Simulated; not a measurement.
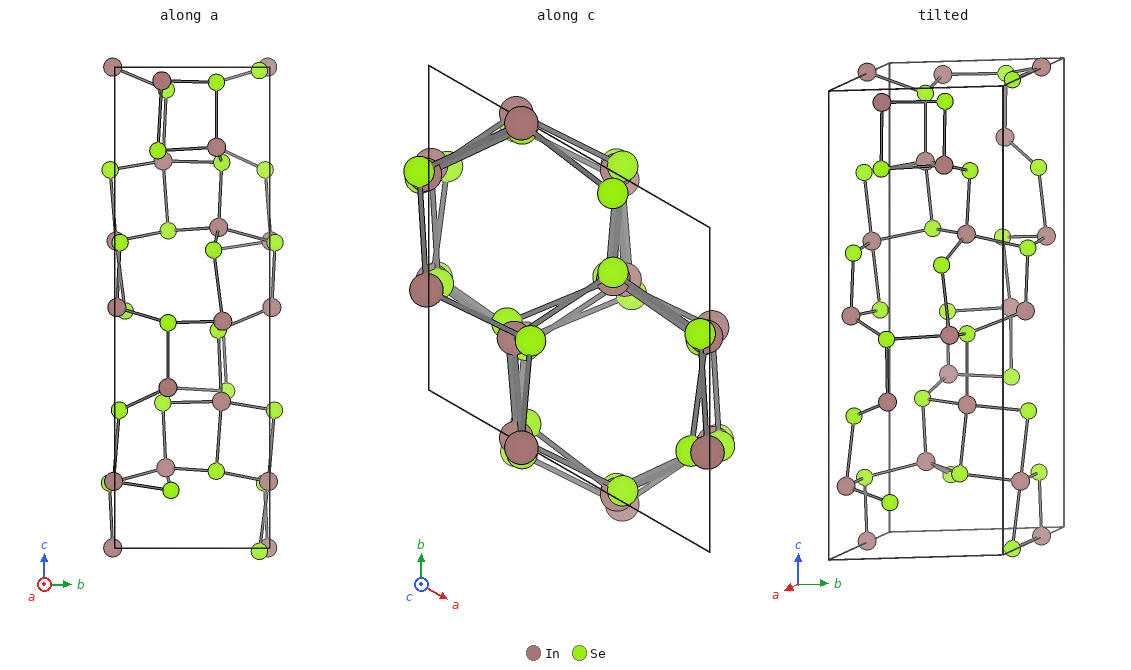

Crystal structure, ball-and-stick style, seen along the a axis, along the c axis and slightly off an axis. The edges of the conventional unit cell are marked.

Lattice: a = 7.274 Å, b = 7.274 Å, c = 19.543 Å, α = 90.00°, β = 90.00°, γ = 120.00°.

Contacts drawn as bonds: In–Se up to 3.27 Å (cut-off distances).

The composition is In₂Se₃.

What is Se bonded to?

Answer. Three In in a trigonal pyramidal arrangement at about 2.6 to 2.9 Å.

In how many dimensions do the bonds extend?

Answer. The bonds build a three-dimensional framework.

It goes back to a structure listed in the Materials Project. Earlier steps of the study may have refined or changed the cell and positions. The program was used for an electronic-structure calculation on it.

Timing: the r2SCAN single point behind this (30 atoms in its input) took 51 s of wall time on 4 threads of Intel Xeon Platinum 8488C (Sapphire Rapids), with a peak memory of 4.9 GiB. The host was shared, and the program was a development build.
